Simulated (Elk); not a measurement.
Band-structure calculation, with input and output: Sn2Ir (part 2 of 2)

The same run, continued: Sn2Ir (3 atoms in the cell); DFT, PBEsol, all-electron APW+lo, speed of light scaled, Dirac cores, scalar-relativistic bands, no spin polarisation (Elk 11.2.3 (patched build)); R·Gmax 7.5, 9×9×9 k-mesh. The structure derives from an entry of the Crystallography Open Database. It belongs to a series of runs on one base structure; here: speed of light scaled by 1.15.

Geometry of the input (Å; fractional positions):
```
0.0000  3.1690  3.1690
3.1690  0.0000  3.1690
3.1690  3.1690  0.0000
Sn 0.2500  0.2500  0.2500
Sn 0.7500  0.7500  0.7500
Ir 0.0000  0.0000  0.0000
```

## INFO.OUT, continued
```
Charges :
 core                        :    108.0000000
 valence                     :    69.00000000
 interstitial                :    6.039981101
 muffin-tins (core leakage)
  species : 1 (Sn)
   atom 1                    :    47.58291021     (  0.3013712519E-03)
   atom 2                    :    47.58291021     (  0.3013712519E-03)
  species : 2 (Ir)
   atom 1                    :    75.79419847     (  0.1293458387E-02)
 total in muffin-tins        :    170.9600189
 total calculated charge     :    176.9976878
 total charge                :    177.0000000
 error                       :   0.2312249577E-02

RMS change in Kohn-Sham potential (target) :   0.1417930165E-06 (  0.1000000000E-05)
Absolute change in total energy (target)   :   0.6981077604E-05 (  0.1000000000E-04)

Convergence targets achieved

┌──────────────────┐
│ Loop number : 17 │
└──────────────────┘

Energies :
 Fermi                       :     0.32507052039532
 sum of occupied eigenvalues :     -18115.188326600
 electron kinetic            :      32022.120502120
 core electron kinetic       :      30776.472914080
 Coulomb                     :     -61197.144657950
 Coulomb potential           :     -49266.816227375
 nuclear-nuclear             :     -2834.8484055247
 electron-nuclear            :     -67521.408970774
 Hartree                     :      9159.1127183490
 Madelung                    :     -36563.736544263
 xc potential                :     -870.49260134523
 exchange                    :     -649.89397140690
 correlation                 :     -11.426240552864
 electron entropic           :    -0.34061128449460E-03
 total energy                :     -29836.344708401

Charges :
 core                        :    108.0000000
 valence                     :    69.00000000
 interstitial                :    6.039981143
 muffin-tins (core leakage)
  species : 1 (Sn)
   atom 1                    :    47.58291029     (  0.3013712601E-03)
   atom 2                    :    47.58291029     (  0.3013712601E-03)
  species : 2 (Ir)
   atom 1                    :    75.79419827     (  0.1293458078E-02)
 total in muffin-tins        :    170.9600189
 total calculated charge     :    176.9976878
 total charge                :    177.0000000
 error                       :   0.2312249174E-02

┌──────────────────────────────┐
│ Self-consistent loop stopped │
└──────────────────────────────┘

Warning : the lowest level lies among the core levels :   -2.775730285      -2.822355879

Warning : core states of species 1 leak from the muffin-tin :   0.3013712601E-03

Warning : core states of species 2 leak from the muffin-tin :   0.1293458078E-02

Wrote STATE.OUT
```

## File EVALCORE.OUT
```
Species :    1 (Sn), atom :    1
 n =  1, l =  0, k =  1 :   -1054.850304
 n =  2, l =  0, k =  1 :   -157.8818565
 n =  2, l =  1, k =  1 :   -147.5212484
 n =  2, l =  1, k =  2 :   -141.2490952
 n =  3, l =  0, k =  1 :   -30.03404797
 n =  3, l =  1, k =  1 :   -25.80833343
 n =  3, l =  1, k =  2 :   -24.66523925
 n =  3, l =  2, k =  2 :   -17.09722379
 n =  3, l =  2, k =  3 :   -16.85557644
 n =  4, l =  0, k =  1 :   -4.323159770

Species :    1 (Sn), atom :    2
 n =  1, l =  0, k =  1 :   -1054.850304
 n =  2, l =  0, k =  1 :   -157.8818565
 n =  2, l =  1, k =  1 :   -147.5212484
 n =  2, l =  1, k =  2 :   -141.2490952
 n =  3, l =  0, k =  1 :   -30.03404797
 n =  3, l =  1, k =  1 :   -25.80833343
 n =  3, l =  1, k =  2 :   -24.66523925
 n =  3, l =  2, k =  2 :   -17.09722379
 n =  3, l =  2, k =  3 :   -16.85557644
 n =  4, l =  0, k =  1 :   -4.323159770

Species :    2 (Ir), atom :    1
 n =  1, l =  0, k =  1 :   -2722.825725
 n =  2, l =  0, k =  1 :   -468.9491337
 n =  2, l =  1, k =  1 :   -449.5294641
 n =  2, l =  1, k =  2 :   -406.8528866
 n =  3, l =  0, k =  1 :   -109.0252294
 n =  3, l =  1, k =  1 :   -100.2157723
 n =  3, l =  1, k =  2 :   -90.90629631
 n =  3, l =  2, k =  2 :   -75.73089243
 n =  3, l =  2, k =  3 :   -73.59926428
 n =  4, l =  0, k =  1 :   -22.62370315
 n =  4, l =  1, k =  1 :   -18.89726179
 n =  4, l =  1, k =  2 :   -16.70389701
 n =  4, l =  2, k =  2 :   -10.40485359
 n =  4, l =  2, k =  3 :   -9.972285856
 n =  5, l =  0, k =  1 :   -2.822355879
```

## File EFG.OUT
```
(electric field gradient tensor is in Cartesian coordinates)


Species :    1 (Sn), atom :    1

 EFG tensor :
  0.7082231524E-16 -0.2930492999E-16 -0.3364965385E-15
 -0.2930492999E-16  0.1305590135E-15 -0.3240496388E-15
 -0.3364965385E-15 -0.3240496388E-15 -0.2013813287E-15
 trace :   0.1405158487E-29
 eigenvalues :
 -0.5524920815E-15  0.1297223546E-15  0.4227697269E-15


Species :    1 (Sn), atom :    2

 EFG tensor :
  0.5783387299E-16 -0.1000184246E-16 -0.3421070022E-15
 -0.1000184246E-16  0.1318161772E-15 -0.3194538391E-15
 -0.3421070022E-15 -0.3194538391E-15 -0.1896500502E-15
 trace :   0.1700981327E-29
 eigenvalues :
 -0.5418175772E-15  0.1055093344E-15  0.4363082428E-15


Species :    2 (Ir), atom :    1

 EFG tensor :
 -0.1148955804E-16  0.6246814250E-16 -0.3685246083E-15
  0.6246814250E-16  0.1018222254E-15 -0.3967393038E-15
 -0.3685246083E-15 -0.3967393038E-15 -0.9033266737E-16
 trace :  -0.1479114197E-30
 eigenvalues :
 -0.5422920756E-15 -0.2191384117E-16  0.5642059167E-15
```

## File LINENGY.OUT
```
Species : 1 (Sn), atom : 1
 APW functions :
  l = 0, energy derivative = 0 :   0.1500000000
  l = 1, energy derivative = 0 :   0.1500000000
  l = 2, energy derivative = 0 :   0.1500000000
  l = 3, energy derivative = 0 :   0.1500000000
  l = 4, energy derivative = 0 :   0.1500000000
  l = 5, energy derivative = 0 :   0.1500000000
  l = 6, energy derivative = 0 :   0.1500000000
  l = 7, energy derivative = 0 :   0.1500000000
  l = 8, energy derivative = 0 :   0.1500000000
 local-orbital functions :
  l.o. = 1, l = 0, energy derivative = 0 :   0.1500000000
  l.o. = 1, l = 0, energy derivative = 1 :   0.1500000000
  l.o. = 2, l = 1, energy derivative = 0 :   0.1500000000
  l.o. = 2, l = 1, energy derivative = 1 :   0.1500000000
  l.o. = 3, l = 2, energy derivative = 0 :   0.1500000000
  l.o. = 3, l = 2, energy derivative = 1 :   0.1500000000
  l.o. = 4, l = 1, energy derivative = 0 :   0.1500000000
  l.o. = 4, l = 1, energy derivative = 0 :   -2.775748837
  l.o. = 5, l = 2, energy derivative = 0 :   0.1500000000
  l.o. = 5, l = 2, energy derivative = 0 :  -0.4619374605

Species : 1 (Sn), atom : 2
 APW functions :
  l = 0, energy derivative = 0 :   0.1500000000
  l = 1, energy derivative = 0 :   0.1500000000
  l = 2, energy derivative = 0 :   0.1500000000
  l = 3, energy derivative = 0 :   0.1500000000
  l = 4, energy derivative = 0 :   0.1500000000
  l = 5, energy derivative = 0 :   0.1500000000
  l = 6, energy derivative = 0 :   0.1500000000
  l = 7, energy derivative = 0 :   0.1500000000
  l = 8, energy derivative = 0 :   0.1500000000
 local-orbital functions :
  l.o. = 1, l = 0, energy derivative = 0 :   0.1500000000
  l.o. = 1, l = 0, energy derivative = 1 :   0.1500000000
  l.o. = 2, l = 1, energy derivative = 0 :   0.1500000000
  l.o. = 2, l = 1, energy derivative = 1 :   0.1500000000
  l.o. = 3, l = 2, energy derivative = 0 :   0.1500000000
  l.o. = 3, l = 2, energy derivative = 1 :   0.1500000000
  l.o. = 4, l = 1, energy derivative = 0 :   0.1500000000
  l.o. = 4, l = 1, energy derivative = 0 :   -2.775748837
  l.o. = 5, l = 2, energy derivative = 0 :   0.1500000000
  l.o. = 5, l = 2, energy derivative = 0 :  -0.4619374605

Species : 2 (Ir), atom : 1
 APW functions :
  l = 0, energy derivative = 0 :   0.1500000000
  l = 1, energy derivative = 0 :   0.1500000000
  l = 2, energy derivative = 0 :   0.1500000000
  l = 3, energy derivative = 0 :   0.1500000000
  l = 4, energy derivative = 0 :   0.1500000000
  l = 5, energy derivative = 0 :   0.1500000000
  l = 6, energy derivative = 0 :   0.1500000000
  l = 7, energy derivative = 0 :   0.1500000000
  l = 8, energy derivative = 0 :   0.1500000000
 local-orbital functions :
  l.o. = 1, l = 0, energy derivative = 0 :   0.1500000000
  l.o. = 1, l = 0, energy derivative = 1 :   0.1500000000
  l.o. = 2, l = 1, energy derivative = 0 :   0.1500000000
  l.o. = 2, l = 1, energy derivative = 1 :   0.1500000000
  l.o. = 3, l = 2, energy derivative = 0 :   0.1500000000
  l.o. = 3, l = 2, energy derivative = 1 :   0.1500000000
  l.o. = 4, l = 3, energy derivative = 0 :   0.1500000000
  l.o. = 4, l = 3, energy derivative = 1 :   0.1500000000
  l.o. = 5, l = 3, energy derivative = 0 :   0.1500000000
  l.o. = 5, l = 3, energy derivative = 0 :   -1.820489549
  l.o. = 6, l = 1, energy derivative = 0 :   0.1500000000
  l.o. = 6, l = 1, energy derivative = 0 :   -1.407424678
  l.o. = 7, l = 2, energy derivative = 0 :   0.1500000000
  l.o. = 7, l = 2, energy derivative = 0 :   0.3261857572
  l.o. = 8, l = 3, energy derivative = 0 :   0.1500000000
  l.o. = 8, l = 3, energy derivative = 1 :   0.1500000000
  l.o. = 8, l = 3, energy derivative = 2 :   0.1500000000
```

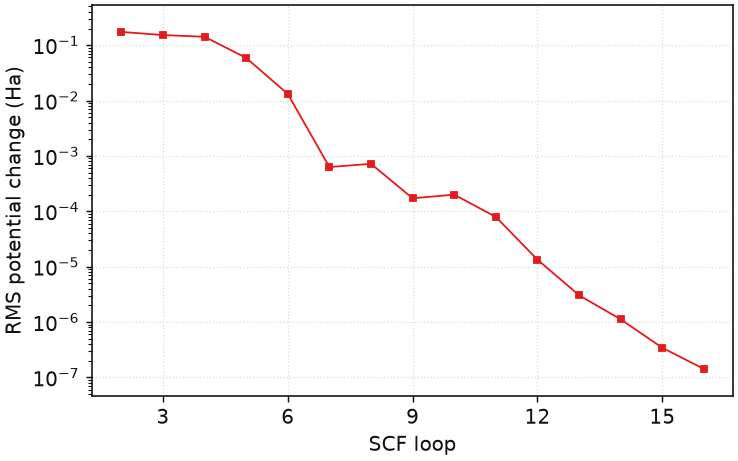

Convergence of the self-consistent field: RMS potential change against the SCF loop. The residual falls almost steadily, with no more than small rises.

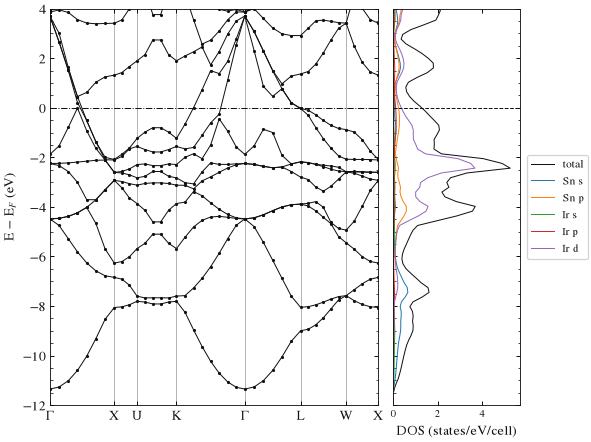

Band structure along Γ–X–U–K–Γ–L–W–X and density of states (resolved by atom and angular momentum inside the muffin-tin spheres), with energies from the Fermi level. Bands cross the Fermi level: a metal at this level of theory.

## Summary

| quantity | value |
| --- | --- |
| outcome | converged |
| space group (tolerance 0.01 Å) | Fm-3m (225) |
| total energy | −29836.344708 hartree |
| Fermi energy | 0.325071 hartree |
| electronic character | metal |
| hardware | 1 thread of Arm Neoverse V1, 24 GiB of memory available, shared host |
| wall time | 54 s |
| peak memory | 0.1 GiB |

## Notes

The program warns: the lowest level lies among the core levels :   -2.775730285      -2.822355879 is it the species file's wish, or a core state in the basis a second time?; core states of species 1 leak from the muffin-tin; core states of species 2 leak from the muffin-tin. Spin–orbit coupling is left out, which matters for Ir.
